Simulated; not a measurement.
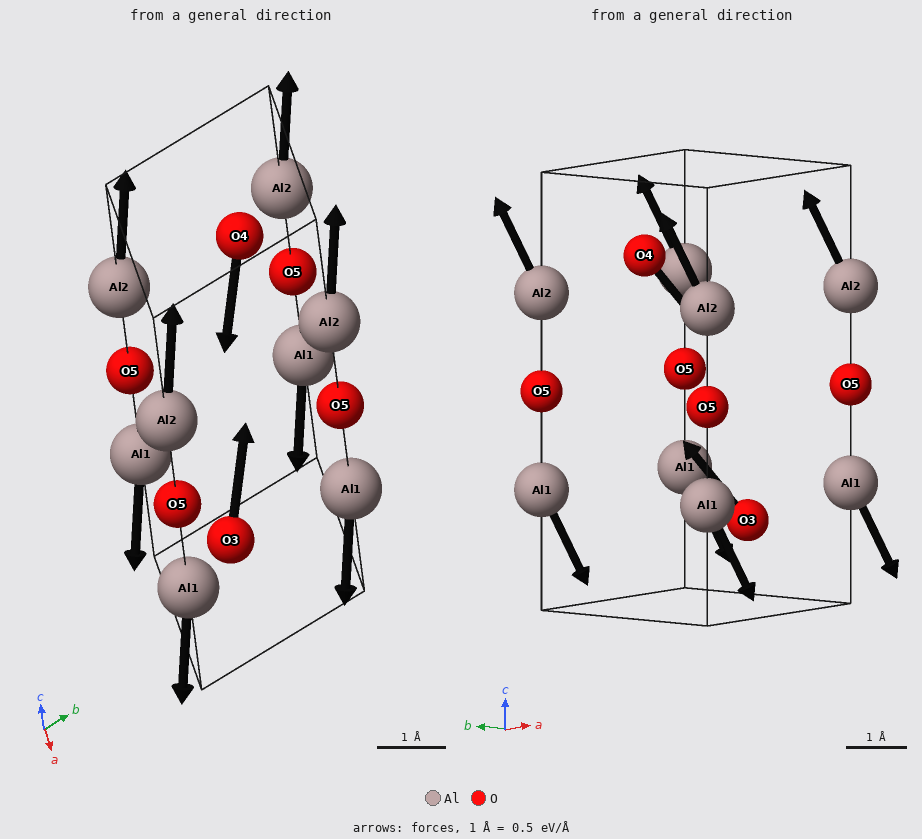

Crystal structure, spheres-only style, seen from two general directions. The parallelepiped is the cell (the run's own, in a reduced setting). The arrows are the computed forces on the atoms.

System: Al$_{2}$O$_{3}$. Electronic-structure method: unnamed code, DFT PBE+D3(BJ), scalar-relativistic, plane waves, PAW. Parameters: cutoff 420 eV, k-points about 0.21 Å⁻¹ apart, Gaussian smearing of 0.05 eV, no spin polarisation.

Q: Do the forces show a relaxed structure?

A: No. The atoms still feel forces of up to about 0.71 eV/Å, far above a usual threshold of 0.01 to 0.03 eV/Å.

The initial geometry was a structure listed in the Materials Project. The cell was then strained or its atoms displaced on purpose. The program was used for an electronic-structure calculation on it.

The PBE+D3(BJ) single point behind this (5 atoms in its input) took 7.4 s of wall time on one thread of Arm Neoverse V2, with a peak memory of 0.4 GiB. The host was shared with other jobs. The program was a development build.
